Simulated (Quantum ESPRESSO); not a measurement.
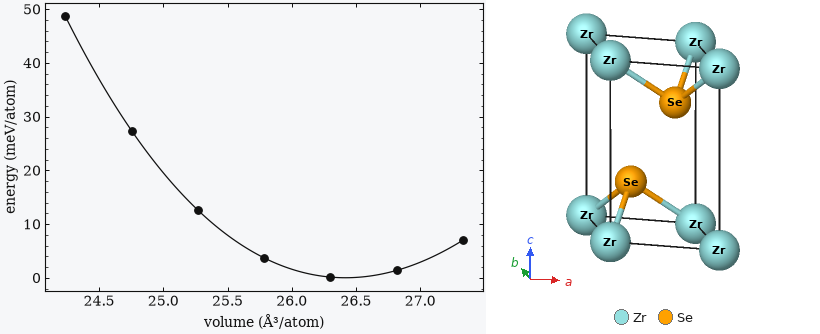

Plotted: energy against volume for ZrSe₂, space group P-3m1 (No. 164). The conventional cell is drawn beside the plot.

The given structure:
```cif
data_structure
_symmetry_space_group_name_H-M 'P 1'
_symmetry_Int_Tables_number 1
_cell_length_a 3.7980
_cell_length_b 3.7980
_cell_length_c 6.1920
_cell_angle_alpha 90.000
_cell_angle_beta 90.000
_cell_angle_gamma 120.000
_cell_volume 77.35
loop_
_atom_site_label
_atom_site_type_symbol
_atom_site_fract_x
_atom_site_fract_y
_atom_site_fract_z
_atom_site_occupancy
Zr1 Zr 0.00000 0.00000 0.00000 1
Se1 Se 0.66667 0.33333 0.75000 1
Se2 Se 0.33333 0.66667 0.25000 1
```

Calculation (Quantum ESPRESSO 7.5): plane-wave DFT, no spin polarisation; energies at scaled volumes of the given cell, shape and fractions fixed, counted from the fit's minimum, third-order Birch-Murnaghan fit. Level: PBE.

k mesh 8×8×5; occupations Fermi–Dirac; smearing width 0.05 eV; potentials SSSP 1.3 efficiency PBE; wave cutoff 748.3 eV; density cutoff 5987 eV.

This calculation gives: equilibrium volume 26.42 Å³/atom and bulk modulus 74.9 GPa.

Now Zr is replaced by Pt on all its sites, which gives PtSe₂ in the same structure. The second calculation uses k mesh 8×8×5. Predict the effect.

The equilibrium volume falls from 26.42 to 21.43 Å³/atom (−19 %) and the bulk modulus rises from 74.9 to 111.9 GPa (+49 %).

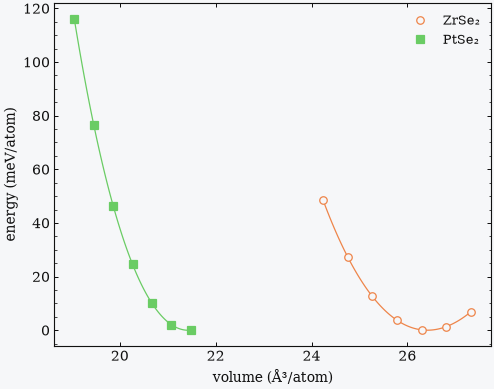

The two results together.

For ZrSe₂, limits of the calculation: the atomic fractions, and in a volume scan the shape, are frozen while scaling, which makes layered, chain and framework solids too stiff.

For PtSe₂, limits of the calculation: the fit and the printed pressures may not fully agree, or the minimum may lie near the end of the range; spin-orbit coupling left out, heavy elements; the atomic fractions, and in a volume scan the shape, are frozen while scaling, which makes layered, chain and framework solids too stiff.

V0 and the bulk modulus come from third-order Birch–Murnaghan fits.

Run times: of two timed runs behind this (PBE equation of state; inputs of 3 atoms), the shorter needed 5.8 min of wall time and the longer 6.8 min, on one thread of Arm Neoverse V1 or Intel Xeon Platinum 8375C (Ice Lake). Launch command: `OMP_NUM_THREADS=1 pw.x -in pw.in > pw.out`. The hosts were shared, so the times are rough.
